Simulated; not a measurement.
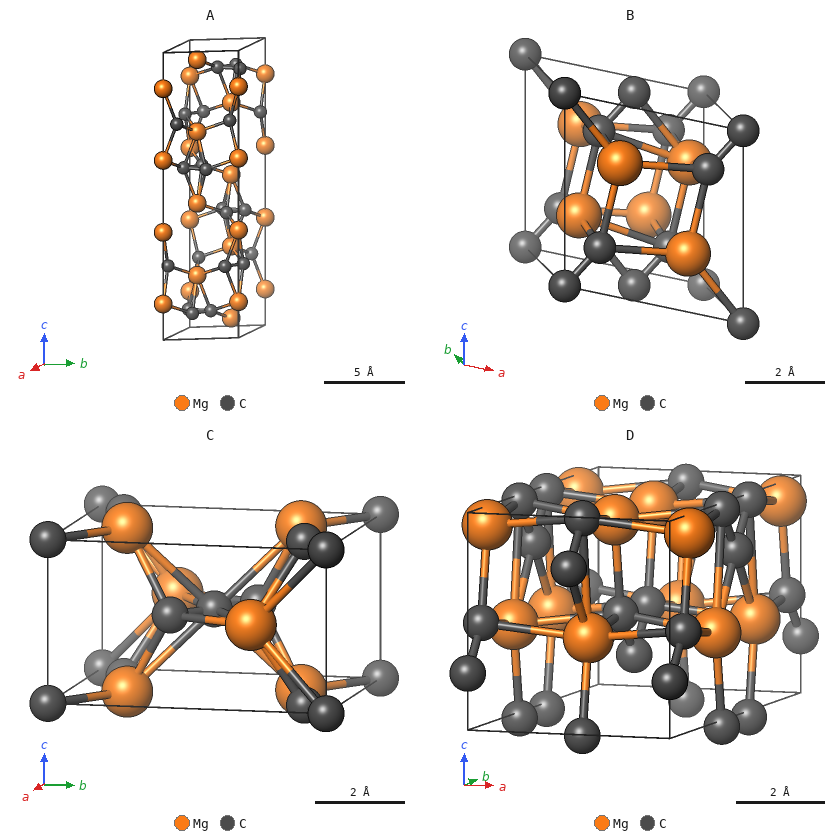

Four structures of Mg$_{2}$C$_{3}$, each relaxed to rest (conventional cells in solid outline, small ones repeated, each panel with its own scale). Method: DFT PBE, scalar-relativistic, plane waves, PAW, without spin polarisation.

> What are the structures shown?

A: 30 atoms a cell on a rhombohedral (trigonal R) lattice, R-3c; B: 10 atoms a cell on a base-centred monoclinic lattice, C2/m; C: 10 atoms a cell on a primitive orthorhombic lattice, Pnnm; D: 20 atoms a cell on a face-centred orthorhombic lattice, Fmm2.

> Rank them by energy, lowest first.

C, then B (+52 meV/atom), A (+533 meV/atom) and D (+588 meV/atom), energies at zero smearing.

> Collect the results in a table.

| panel | structure | E − E(lowest) (meV/atom) | volume (Å³/atom) | gap (eV) |
| --- | --- | --- | --- | --- |
| C | Pnnm | 0 | 12.8 | 1.66 |
| B | C2/m | 52 | 11.0 | 1.62 |
| A | R-3c | 533 | 12.0 | metal |
| D | Fmm2 | 588 | 11.1 | metal |

Some of these may be structure types tried for this composition rather than known phases, and the most stable form need not be among them. Gaps are taken on the k-mesh, the band path or extra points of each run.

Cost: 4 timed runs behind this (PBE cell relaxation; inputs of 5 to 10 atoms) took 54 s to 2.9 min of wall time each, on one thread of Intel Xeon Platinum 8375C (Ice Lake). Launch command: `dft run input.yaml --threads 1 --pin off --max-ram 2560MiB --backend cpu --events-out ev --progress --plain --runs-dir out`. The hosts were shared with other jobs. The program was a development build.
